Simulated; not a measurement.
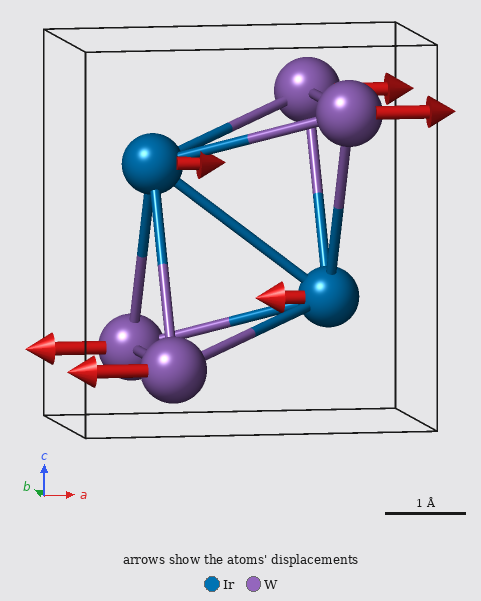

The lowest optical mode of crystalline IrW, space group Pmma (No. 51), at the zone centre. Displacements are drawn as red arrows; their common scale and sign are arbitrary. The picture is a ball-and-stick view of the cell of the calculation, seen slightly off an axis.

Computed with DFT PBE, scalar-relativistic, plane waves, PAW.

Input
```yaml
crystal:
  lattice:
    - [4.482770023, 0.0, 0.0]
    - [0.0, 2.7831346489, 0.0]
    - [0.0, 0.0, 4.8603877877]
  atoms:
    - { symbol: Ir, position: [0.25, 0.5, 0.6763173611] }
    - { symbol: Ir, position: [0.75, 0.5, 0.3236826389] }
    - { symbol: W, position: [0.25, 0.0, 0.1723216105] }
    - { symbol: W, position: [0.75, 0.0, 0.8276783895] }
basis:
  ecutwfc: 420
kpoints:
  mp_grid: { grid: [10, 16, 10] }
hamiltonian:
  xc: pbe
scf:
  occupations: { method: fermi_dirac, width: 0.15 }
output:
  eigenvalues: true
phonons:
  method: dfpt
  eigenvectors: true
```

Launched with:
```bash
dft run input.yaml --threads 1 --pin off --max-ram 2560MiB --backend cpu --events-out ev --progress --plain --runs-dir out
```

The frequencies depend somewhat on the k-mesh and the smearing.

> Is the structure stable against all modes at this point?

Yes: this softest mode has a real frequency, and so have all others here. That speaks for this wave vector alone: the rest of the zone isn't judged here. This is the B₂g mode at 98 cm⁻¹, the lowest optical level, Raman-active by symmetry. All motion is along a; atoms of one kind move against one another, with no net shift of any sublattice; the kinetic energy is shared as W 72 %, Ir 28 %.

Run time: a run of the PBE phonon calculation behind this took 5.7 min of wall time on one thread of AMD EPYC 9R45 (Zen 5), with a peak memory of 1.8 GiB. The host was shared, so the time is rough. The program was a development build.
